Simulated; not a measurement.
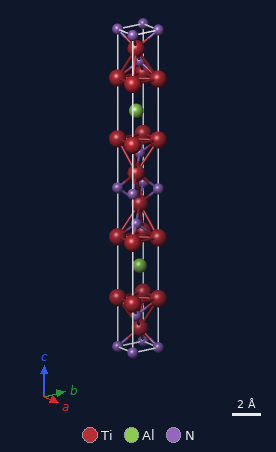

This is the input geometry for a relaxation of a crystal of Ti$_{4}$AlN$_{3}$ (set up in P6_3/mmc). Style: ball-and-stick. Shown: the cell of the calculation, slightly off an axis.

Case: relaxed again under DFT LDA, scalar-relativistic, plane waves, PAW.

Level of theory: DFT LDA, scalar-relativistic, plane waves, PAW.

Input
```yaml
crystal:
  lattice:
    - [2.9929846055, 0.0, 0.0]
    - [-1.4964923028, 2.5920007015, 0.0]
    - [0.0, 0.0, 23.4649316641]
  atoms:
    - { symbol: Ti, position: [0.0, 0.0, 0.1541867826] }
    - { symbol: Ti, position: [0.0, 0.0, 0.6541867826] }
    - { symbol: Ti, position: [0.0, 0.0, 0.3458132174] }
    - { symbol: Ti, position: [0.0, 0.0, 0.8458132174] }
    - { symbol: Ti, position: [0.3333333333, 0.6666666667, 0.0538296581] }
    - { symbol: Ti, position: [0.6666666667, 0.3333333333, 0.5538296581] }
    - { symbol: Ti, position: [0.3333333333, 0.6666666667, 0.4461703419] }
    - { symbol: Ti, position: [0.6666666667, 0.3333333333, 0.9461703419] }
    - { symbol: Al, position: [0.3333333333, 0.6666666667, 0.25] }
    - { symbol: Al, position: [0.6666666667, 0.3333333333, 0.75] }
    - { symbol: "N", position: [0.0, 0.0, 0.0] }
    - { symbol: "N", position: [0.0, 0.0, 0.5] }
    - { symbol: "N", position: [0.6666666667, 0.3333333333, 0.1055294494] }
    - { symbol: "N", position: [0.3333333333, 0.6666666667, 0.6055294494] }
    - { symbol: "N", position: [0.6666666667, 0.3333333333, 0.3944705506] }
    - { symbol: "N", position: [0.3333333333, 0.6666666667, 0.8944705506] }
basis:
  ecutwfc: 420
kpoints:
  mp_grid: { grid: [12, 12, 2] }
hamiltonian:
  xc: lda
scf:
  occupations: { method: gaussian, width: 0.1 }
output:
  forces: true
  stress: true
  eigenvalues: true
  write_density: true
  write_potential: true
  elf: true
  volumetric_format: npy
relax:
  adjacent_minimum: "off"
  f_tol: 0.005
  max_steps: 50
  cell: { stress_tol: 0.05 }
```

Launched with:
```bash
dft run input.yaml --threads 4 --pin off --max-ram 10240MiB --backend cpu --events-out ev --progress --plain --runs-dir out
```

**Where does the relaxation end?**

After 6 accepted moves (8 points after the start) the energy has fallen by 23.3 meV per atom. The largest force component goes from 0.54 to 0.00025 eV/Å. The pressure goes from −11.98 to −0.01 GPa. The SCF was repeated twice at an unchanged geometry on a basis and grid sized afresh for the cell, which shifted the energy by 1.2 meV per atom at most. No atom moves by more than 0.005 Å relative to the cell. The drawn cell changes as follows: a = b 2.993 → 2.940 Å (−1.8 %), c 23.465 → 23.057 Å (−1.7 %); the volume changes by −5.2 %. Some distances before and after: Ti5–Ti8 3.061 → 3.005 Å, Ti1–Ti1 2.993 → 2.940 Å, Ti1–Ti5 2.921 → 2.868 Å, Ti1–Al9 2.836 → 2.788 Å. The space group stays P6_3/mmc (No. 194). Cost: 2.1 min on 4 threads of Intel(R) Xeon(R) Processor @ 2.70GHz, with other jobs on the host, peak memory 0.96 GiB.

Step by step:

```tsv
step	E − E(0), meV/atom	largest force component, eV/Å	pressure, GPa	volume, Å³/atom	note
0	0.00	0.5386	-11.98	11.377	
1	-20.91	0.6032	0.32	10.711	
2	-24.39	0.0839	0.07	10.801	
3	-24.52	0.0319	-0.05	10.798	
4	-24.54	0.0170	-0.01	10.796	
5	-24.54	0.0016	0.00	10.796	
6	-23.32	0.0015	-0.19	10.796	same geometry, new basis
7	-23.34	0.0002	-0.01	10.788	
8	-23.32	0.0003	-0.01	10.788	same geometry, new basis
```

The end point in the same view:

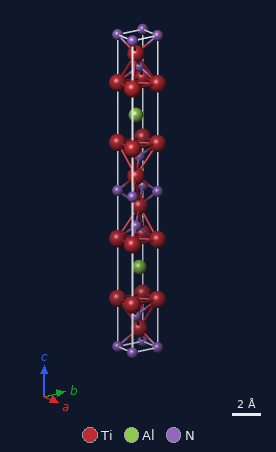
